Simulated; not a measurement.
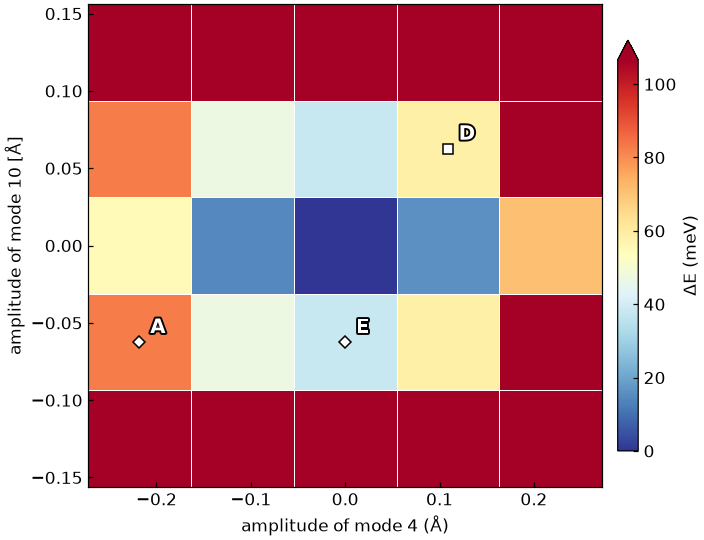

InSe (C2/m, No. 12; 4 atoms in the cell). The energy is mapped over two normal modes frozen in (zone-centre modes of the 4-atom cell of this scan). First axis: amplitude of mode 4 (48 cm⁻¹), largest displacement. Second axis: amplitude of mode 10 (165 cm⁻¹), largest displacement. Nothing is relaxed (the cell and all other modes fixed). Grid: 5 × 5 points; 15 points were computed and 10 follow by symmetry. Points are written as (first, second). Energies: meV per cell, counted from the lowest grid point. Method: DFT LDA, scalar-relativistic, plane waves, PAW. Settings: cutoff 420 eV, k-mesh 10×10×8 in the order of the run's cell vectors, gaussian smearing 0.05 eV, no spin polarisation.

The picture shows one coloured cell a grid point, one colour for all values above the top of the scale, lettered points.

What kind of point is each of D, E: minimum, saddle, maximum or slope?

D: on a slope; E: on a slope. (In these two coordinates alone; a stationary point may lie a little off the grid point.)

Rank the lettered points by energy, lowest first.

E (38 meV), D (59 meV), A (83 meV).

PAW datasets: the set soft_1.

Timing: the run behind this (4 atoms in its input) took 19 min on 2 threads of Arm Neoverse N1. The command was `dft run input.yaml --threads 2 --pin off --max-ram 4096MiB --backend cpu --events-out ev --progress --plain --runs-dir out`. The host was shared, so the time is rough. The program was a development build.
